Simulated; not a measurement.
# Geometry relaxation of Ge16H2S (part 3 of 3)

The same run, continued: Ge16H2S (slab, 19 atoms in the cell); DFT PBE+D3(BJ), scalar-relativistic, plane waves, PAW, no spin polarisation; cutoff 420 eV, 3×3×1 k-mesh, Gaussian smearing of 0.1 eV. The structure derives from an entry of the Crystallography Open Database. The input holds or restrains some coordinates. It belongs to a series of runs on one base structure; here: 1 H2S a cell, tilted, over a bridge Ge-Ge site.

Geometry of the input (Å; fractional positions):
```
8.0601  0.0000  0.0000
-4.0301  6.9803  0.0000
0.0000  0.0000  23.2412
Ge 0.6667  0.3333  0.3442
Ge 0.6667  0.8333  0.3442
Ge 0.1667  0.3333  0.3442
Ge 0.1667  0.8333  0.3442
Ge 0.5000  0.5000  0.3796
Ge 0.5000  0.0000  0.3796
Ge 0.0000  0.5000  0.3796
Ge 0.0000  0.0000  0.3796
Ge 0.0000  0.5000  0.4911
Ge 0.0000  0.0000  0.4911
Ge 0.5000  0.5000  0.4911
Ge 0.5000  0.0000  0.4911
Ge 0.8333  0.6667  0.5247
Ge 0.8333  0.1667  0.5247
Ge 0.3333  0.6667  0.5247
Ge 0.3333  0.1667  0.5247
S  0.0530  0.0504  0.6463
H  0.0833  0.1667  0.5978
H  -0.0319  -0.1176  0.6129
```

## Trajectory as extended XYZ, continued
```
19
Lattice="8.0601 0.0000 0.0000 -4.0301 6.9803 0.0000 0.0000 0.0000 23.2412" Properties=species:S:1:pos:R:3:forces:R:3 step=5 energy=-69651.45703
Ge    4.0301    2.3268    8.0000    0.0000  -0.0015   0.1288
Ge    2.0150    5.8169    8.0000   -0.0128  -0.0053   0.0891
Ge    0.0000    2.3268    8.0000    0.0067   0.0013   0.1634
Ge   -2.0150    5.8169    8.0000    0.0067   0.0023   0.1293
Ge    2.0150    3.4901    8.8226   -0.0020   0.0092  -0.0819
Ge    4.0301    0.0000    8.8226    0.0038  -0.0081  -0.0604
Ge   -2.0150    3.4901    8.8226   -0.0006   0.0064  -0.1295
Ge    0.0000    0.0000    8.8226   -0.0136  -0.0120  -0.0734
Ge   -2.0153    3.5012   11.4171    0.0172   0.0099   0.0200
Ge    0.0068   -0.0090   11.4235   -0.0307  -0.0062  -0.1366
Ge    2.0385    3.4894   11.4313   -0.0114   0.0364   0.0042
Ge    4.0451   -0.0073   11.4401    0.0188  -0.0166  -0.0074
Ge    4.0408    4.6562   12.2525   -0.0072  -0.0228  -0.0145
Ge    6.0589    1.1744   12.1979   -0.0169  -0.0092   0.0003
Ge    0.0123    4.6404   12.2109    0.0026   0.0125  -0.0173
Ge    2.0193    1.1573   12.2036    0.0220  -0.0098  -0.0141
S     0.4343    0.3777   15.3589   -0.0967   0.2006  -0.2428
H    -0.2804    1.1309   14.4636    0.0962  -0.1518   0.2306
H     0.2484   -0.7213   14.5802    0.0176  -0.0352   0.0124
19
Lattice="8.0601 0.0000 0.0000 -4.0301 6.9803 0.0000 0.0000 0.0000 23.2412" Properties=species:S:1:pos:R:3:forces:R:3 step=6 energy=-69651.48127
Ge    4.0301    2.3268    8.0000    0.0000  -0.0012   0.1330
Ge    2.0150    5.8169    8.0000   -0.0210  -0.0104   0.0603
Ge    0.0000    2.3268    8.0000    0.0066   0.0056   0.1546
Ge   -2.0150    5.8169    8.0000    0.0096  -0.0010   0.1320
Ge    2.0150    3.4901    8.8226   -0.0040   0.0138  -0.0842
Ge    4.0301    0.0000    8.8226    0.0079  -0.0112  -0.0754
Ge   -2.0150    3.4901    8.8226    0.0022   0.0062  -0.1163
Ge    0.0000    0.0000    8.8226   -0.0223  -0.0156  -0.1557
Ge   -2.0126    3.4984   11.4203   -0.0044  -0.0023  -0.0181
Ge   -0.0041   -0.0136   11.3936   -0.0199  -0.0138  -0.0269
Ge    2.0305    3.4912   11.4282    0.0032   0.0177   0.0031
Ge    4.0469   -0.0119   11.4325    0.0163  -0.0018  -0.0063
Ge    4.0372    4.6540   12.2363    0.0028   0.0058   0.0073
Ge    6.0559    1.1694   12.1956    0.0088  -0.0008   0.0221
Ge    0.0098    4.6426   12.2146   -0.0003  -0.0013   0.0033
Ge    2.0133    1.1497   12.1784   -0.0199  -0.0094  -0.0067
S     0.5788    0.4744   15.2601   -0.0915   0.0646  -0.1951
H    -0.3303    1.1216   14.4683    0.0866  -0.0883   0.1350
H     0.3342   -0.6885   14.5926    0.0396   0.0432   0.0340
19
Lattice="8.0601 0.0000 0.0000 -4.0301 6.9803 0.0000 0.0000 0.0000 23.2412" Properties=species:S:1:pos:R:3:forces:R:3 step=8 energy=-69651.50794
Ge    4.0301    2.3268    8.0000   -0.0029  -0.0029   0.1439
Ge    2.0150    5.8169    8.0000   -0.0314  -0.0160   0.0186
Ge    0.0000    2.3268    8.0000    0.0096   0.0028   0.1729
Ge   -2.0150    5.8169    8.0000    0.0110   0.0002   0.1725
Ge    2.0150    3.4901    8.8226   -0.0069   0.0329  -0.0571
Ge    4.0301    0.0000    8.8226    0.0219  -0.0190  -0.0613
Ge   -2.0150    3.4901    8.8226    0.0043   0.0036  -0.1490
Ge    0.0000    0.0000    8.8226   -0.0489  -0.0263  -0.1845
Ge   -2.0111    3.4840   11.4097    0.0001  -0.0038   0.0086
Ge   -0.0402   -0.0350   11.3819   -0.0373  -0.0137  -0.0282
Ge    2.0352    3.5096   11.4370   -0.0040   0.0423  -0.0044
Ge    4.0560   -0.0120   11.4378    0.0329  -0.0198   0.0091
Ge    4.0536    4.6461   12.2603   -0.0102   0.0023   0.0057
Ge    6.0517    1.1706   12.2449    0.0046  -0.0052   0.0039
Ge    0.0003    4.6400   12.2166    0.0000   0.0042  -0.0010
Ge    1.9899    1.1444   12.1101   -0.0252  -0.0106  -0.0070
S     0.8014    0.6957   15.0471   -0.3253  -0.0992  -0.2202
H    -0.3817    1.0937   14.4557    0.3093  -0.0433   0.1189
H     0.5756   -0.5784   14.5993    0.0984   0.1715   0.0585
19
Lattice="8.0601 0.0000 0.0000 -4.0301 6.9803 0.0000 0.0000 0.0000 23.2412" Properties=species:S:1:pos:R:3:forces:R:3 step=10 energy=-69651.54054
Ge    4.0301    2.3268    8.0000    0.0008   0.0009   0.1761
Ge    2.0150    5.8169    8.0000   -0.0333  -0.0143  -0.0083
Ge    0.0000    2.3268    8.0000   -0.0002   0.0024   0.2023
Ge   -2.0150    5.8169    8.0000    0.0024  -0.0017   0.2049
Ge    2.0150    3.4901    8.8226   -0.0067   0.0644  -0.0705
Ge    4.0301    0.0000    8.8226    0.0485  -0.0369  -0.0526
Ge   -2.0150    3.4901    8.8226    0.0098   0.0032  -0.1504
Ge    0.0000    0.0000    8.8226   -0.0792  -0.0467  -0.2399
Ge   -2.0352    3.4816   11.4123   -0.0056   0.0062  -0.0296
Ge   -0.0836   -0.0472   11.3721    0.0020  -0.0050  -0.0367
Ge    2.0139    3.5549   11.4342    0.0016   0.0126   0.0074
Ge    4.0750   -0.0219   11.4423    0.0051  -0.0022   0.0027
Ge    4.0419    4.6498   12.2905    0.0069  -0.0049   0.0085
Ge    6.0455    1.1802   12.2853   -0.0101   0.0062   0.0084
Ge   -0.0327    4.6401   12.2403    0.0074   0.0042   0.0073
Ge    1.9772    1.1544   12.0062   -0.0114  -0.0147  -0.0044
S     1.0594    0.8019   14.8541    0.0063  -0.0168  -0.0243
H    -0.1571    1.1563   14.3368    0.0278   0.0121   0.0017
H     0.8330   -0.4940   14.4958    0.0286   0.0312  -0.0030
19
Lattice="8.0601 0.0000 0.0000 -4.0301 6.9803 0.0000 0.0000 0.0000 23.2412" Properties=species:S:1:pos:R:3:forces:R:3 step=12 energy=-69651.55039
Ge    4.0301    2.3268    8.0000    0.0032   0.0037   0.1969
Ge    2.0150    5.8169    8.0000   -0.0326  -0.0133  -0.0106
Ge    0.0000    2.3268    8.0000   -0.0044   0.0050   0.2170
Ge   -2.0150    5.8169    8.0000    0.0017  -0.0053   0.2155
Ge    2.0150    3.4901    8.8226   -0.0092   0.0863  -0.0619
Ge    4.0301    0.0000    8.8226    0.0643  -0.0506  -0.0465
Ge   -2.0150    3.4901    8.8226    0.0112   0.0030  -0.1790
Ge    0.0000    0.0000    8.8226   -0.0925  -0.0561  -0.2938
Ge   -2.0300    3.4940   11.4039    0.0035  -0.0045  -0.0057
Ge   -0.1080   -0.0571   11.3612   -0.0114   0.0037   0.0138
Ge    2.0215    3.5719   11.4383    0.0027   0.0059  -0.0134
Ge    4.0898   -0.0252   11.4455    0.0129   0.0026  -0.0099
Ge    4.0526    4.6518   12.3114   -0.0020   0.0033   0.0034
Ge    6.0453    1.1978   12.2982    0.0117  -0.0073   0.0078
Ge   -0.0284    4.6418   12.2562   -0.0051   0.0015  -0.0018
Ge    1.9701    1.1506   11.9499    0.0241   0.0169  -0.0155
S     1.2157    0.8667   14.7573   -0.1100  -0.0407  -0.0707
H    -0.0335    1.2086   14.3013    0.1021  -0.0084   0.0388
H     0.9695   -0.4392   14.4420    0.0296   0.0544   0.0156
19
Lattice="8.0601 0.0000 0.0000 -4.0301 6.9803 0.0000 0.0000 0.0000 23.2412" Properties=species:S:1:pos:R:3:forces:R:3 step=14 energy=-69651.55652
Ge    4.0301    2.3268    8.0000    0.0192   0.0128   0.2209
Ge    2.0150    5.8169    8.0000   -0.0157  -0.0044  -0.0094
Ge    0.0000    2.3268    8.0000   -0.0034   0.0083   0.2198
Ge   -2.0150    5.8169    8.0000    0.0044  -0.0043   0.2211
Ge    2.0150    3.4901    8.8226   -0.0261   0.1027  -0.0821
Ge    4.0301    0.0000    8.8226    0.0712  -0.0757  -0.0576
Ge   -2.0150    3.4901    8.8226    0.0139   0.0046  -0.1962
Ge    0.0000    0.0000    8.8226   -0.1188  -0.0736  -0.3103
Ge   -2.0140    3.4988   11.3985    0.0063   0.0132   0.0056
Ge   -0.0752   -0.0352   11.3596    0.0240   0.0010  -0.0097
Ge    2.0470    3.6233   11.4321    0.0147  -0.0052  -0.0046
Ge    4.1535   -0.0126   11.4414   -0.0071   0.0034  -0.0171
Ge    4.0855    4.6766   12.3231    0.0042   0.0030  -0.0036
Ge    6.0908    1.2151   12.3309    0.0024   0.0110   0.0013
Ge   -0.0191    4.6580   12.2555    0.0127   0.0020   0.0001
Ge    2.0246    1.1834   11.8819   -0.0058   0.0053   0.0259
S     1.3732    0.9206   14.6554    0.0027   0.0321  -0.0302
H     0.1102    1.2625   14.2513    0.0120  -0.0087   0.0220
H     1.1185   -0.3865   14.3660   -0.0109  -0.0275   0.0041
19
Lattice="8.0601 0.0000 0.0000 -4.0301 6.9803 0.0000 0.0000 0.0000 23.2412" Properties=species:S:1:pos:R:3:forces:R:3 step=15 energy=-69651.56209
Ge    4.0301    2.3268    8.0000    0.0409   0.0253   0.2564
Ge    2.0150    5.8169    8.0000    0.0097   0.0097   0.0022
Ge    0.0000    2.3268    8.0000    0.0080   0.0146   0.2191
Ge   -2.0150    5.8169    8.0000    0.0153   0.0039   0.2170
Ge    2.0150    3.4901    8.8226   -0.0568   0.1121  -0.0867
Ge    4.0301    0.0000    8.8226    0.0662  -0.1087  -0.0613
Ge   -2.0150    3.4901    8.8226    0.0157   0.0060  -0.2023
Ge    0.0000    0.0000    8.8226   -0.1411  -0.0883  -0.3008
Ge   -1.9489    3.5443   11.3944    0.0236   0.0043   0.0220
Ge   -0.0137    0.0047   11.3574    0.0346   0.0302  -0.0224
Ge    2.1222    3.6739   11.4261    0.0092  -0.0060   0.0239
Ge    4.2275    0.0288   11.4348    0.0050   0.0115   0.0156
Ge    4.1562    4.7216   12.3360   -0.0007   0.0004   0.0003
Ge    6.1582    1.2621   12.3397   -0.0015  -0.0005  -0.0065
Ge    0.0511    4.6990   12.2515   -0.0006   0.0068  -0.0130
Ge    2.0927    1.2279   11.8807   -0.0223  -0.0226  -0.0555
S     1.5347    0.9645   14.5549    0.0160   0.0378   0.0049
H     0.2460    1.3055   14.2417   -0.0128   0.0033   0.0022
H     1.2493   -0.3496   14.3229   -0.0086  -0.0398  -0.0151
19
Lattice="8.0601 0.0000 0.0000 -4.0301 6.9803 0.0000 0.0000 0.0000 23.2412" Properties=species:S:1:pos:R:3:forces:R:3 step=17 energy=-69651.56326 accepted=F
Ge    4.0301    2.3268    8.0000    0.0784   0.0427   0.3112
Ge    2.0150    5.8169    8.0000    0.0467   0.0259   0.0131
Ge    0.0000    2.3268    8.0000    0.0345   0.0306   0.2039
Ge   -2.0150    5.8169    8.0000    0.0463   0.0177   0.1928
Ge    2.0150    3.4901    8.8226   -0.0927   0.1443  -0.0684
Ge    4.0301    0.0000    8.8226    0.0720  -0.1585  -0.0605
Ge   -2.0150    3.4901    8.8226    0.0244   0.0149  -0.1690
Ge    0.0000    0.0000    8.8226   -0.1736  -0.1121  -0.3523
Ge   -1.8034    3.6307   11.3884   -0.0221   0.0052  -0.0246
Ge    0.1043    0.0902   11.3289   -0.0130  -0.0263  -0.0478
Ge    2.2680    3.7700   11.4216    0.0038  -0.0016  -0.0210
Ge    4.3859    0.1273   11.4218   -0.0210  -0.0103  -0.0340
Ge    4.3019    4.8130   12.3414    0.0090   0.0031   0.0071
Ge    6.3018    1.3562   12.3654    0.0078   0.0199   0.0176
Ge    0.1903    4.7966   12.2314    0.0099  -0.0055   0.0282
Ge    2.2223    1.3064   11.8121    0.0469   0.0397  -0.1179
S     1.7824    1.0426   14.3340   -0.1118   0.0081   0.0849
H     0.4644    1.3928   14.1352    0.0652  -0.0192   0.0233
H     1.4608   -0.2765   14.1325   -0.0107  -0.0190   0.0133
19
Lattice="8.0601 0.0000 0.0000 -4.0301 6.9803 0.0000 0.0000 0.0000 23.2412" Properties=species:S:1:pos:R:3:forces:R:3 step=19 energy=-69651.56957
Ge    4.0301    2.3268    8.0000    0.0736   0.0405   0.2990
Ge    2.0150    5.8169    8.0000    0.0411   0.0253   0.0036
Ge    0.0000    2.3268    8.0000    0.0317   0.0300   0.2053
Ge   -2.0150    5.8169    8.0000    0.0423   0.0163   0.1959
Ge    2.0150    3.4901    8.8226   -0.0945   0.1302  -0.0739
Ge    4.0301    0.0000    8.8226    0.0595  -0.1517  -0.0643
Ge   -2.0150    3.4901    8.8226    0.0198   0.0100  -0.1843
Ge    0.0000    0.0000    8.8226   -0.1719  -0.1130  -0.3717
Ge   -1.8392    3.6200   11.3884   -0.0007   0.0009  -0.0038
Ge    0.0747    0.0761   11.3288    0.0002   0.0065  -0.0024
Ge    2.2364    3.7542   11.4216   -0.0015   0.0018   0.0035
Ge    4.3424    0.1086   11.4236    0.0007   0.0029   0.0037
Ge    4.2678    4.8003   12.3414   -0.0018   0.0002   0.0003
Ge    6.2644    1.3416   12.3520   -0.0021  -0.0024  -0.0026
Ge    0.1587    4.7774   12.2378    0.0041   0.0046  -0.0025
Ge    2.1879    1.2958   11.8241    0.0050  -0.0022  -0.0101
S     1.6753    1.0069   14.4113   -0.0175   0.0124   0.0015
H     0.3709    1.3604   14.1631    0.0173  -0.0058   0.0058
H     1.3624   -0.3085   14.1825   -0.0054  -0.0066  -0.0030
```

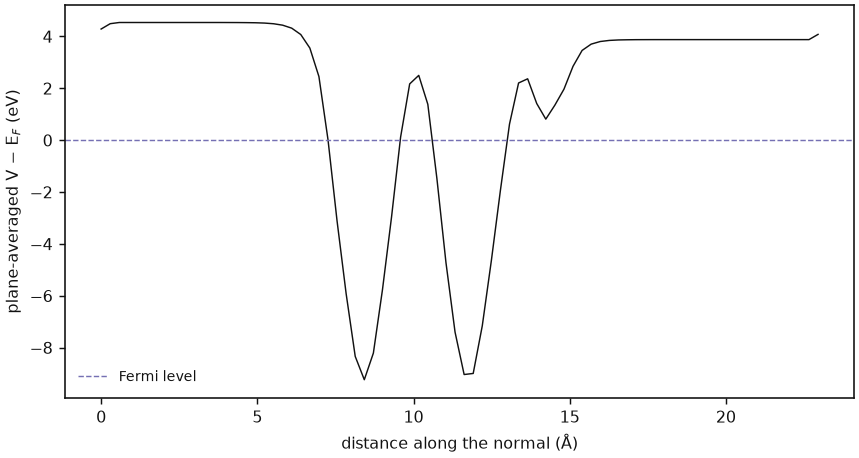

*Plane average of the electrostatic potential energy of an electron across the cell, from the Fermi level.*

The vacuum level lies 3.88 eV above the Fermi level on the upper side and 4.54 eV on the lower.

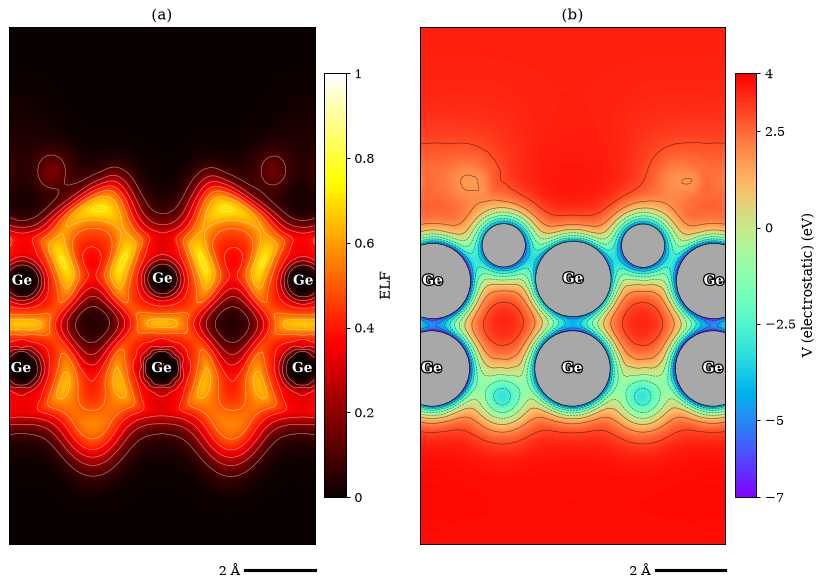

*(a) electron localisation function; (b) electrostatic potential energy of an electron on the (100) plane of the calculation cell, a cut from vacuum to vacuum. Grey discs, where drawn, cover atomic cores.*

Ge–Ge (2.51 Å): the ELF peaks at about 0.65 between the atoms. Ge–Ge (2.58 Å): the ELF peaks at about 0.65 between the atoms. The strong features right at Ge lie inside the PAW spheres (semicore, d or f shells) and say nothing about bonding. In a PAW calculation such maps are meaningful between the atoms, not at the nuclei.

## Key numbers

| quantity | value |
| --- | --- |
| outcome | converged under the restraints of the input |
| electrons treated | 232 |
| free energy | −69651.5696 eV |
| work function, top face | 3.88 eV |
| work function, bottom face | 4.54 eV |
| Fermi energy | −0.510 eV |
| gap on the k-point mesh | none (metallic) |
| final volume | 1307.60 Å³ |
| work function (upper face) | 3.88 eV |
| largest force (length of the vector) at the end, held atoms and coordinates included | 0.425 eV/Å |
| hardware | 4 threads of Intel Xeon (Granite Rapids), 32 GiB of memory available, shared host |
| wall time | 6.7 min (CPU time 26 min) |
| peak memory | 3.6 GiB |

Warnings of the run: the exchange-correlation potential is rough where the density is thin.
